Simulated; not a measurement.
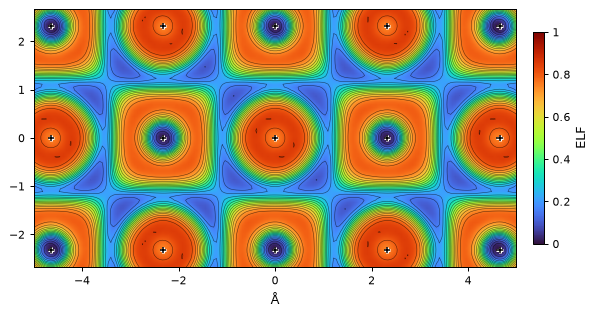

The electron localisation function on a plane through atoms (crosses mark nuclei in the plane).

The calculation used DFT PBEsol, scalar-relativistic, plane waves, PAW.

Candidates:
A. HfC, a = 4.65 Å, b = 4.65 Å, c = 4.65 Å, α = 90.00°, β = 90.00°, γ = 90.00°. Space group Fm-3m; computed pressure about −7 GPa in this cell.
B. HfH2, a = 3.42 Å, b = 3.42 Å, c = 4.09 Å, α = 90.00°, β = 90.00°, γ = 90.00°. Space group I4/mmm; changed on purpose from its base cell (volume × 0.94, shape and atoms relaxed); computed pressure about 11 GPa in this cell.
C. NbRu, a = 3.03 Å, b = 3.03 Å, c = 3.38 Å, α = 90.00°, β = 90.00°, γ = 90.00°. Space group P4/mmm; computed without spin polarisation.

### Which candidate gave the map?

Candidate A: HfC on the (100) plane of the conventional cell, which holds Hf and C. Hf–C (2.33 Å): the ELF peaks at about 0.80 in the valence shell of C, 0.7 Å from its nucleus, and is about 0.25 at the midpoint (no shared electron pair shows on this line).

Run times: 3 timed runs behind this (inputs of 2 to 3 atoms) took 8.2 to 37 s of wall time each, on one thread of Arm Neoverse V1 or Arm Neoverse V2. The hosts were shared, and the program was a development build.
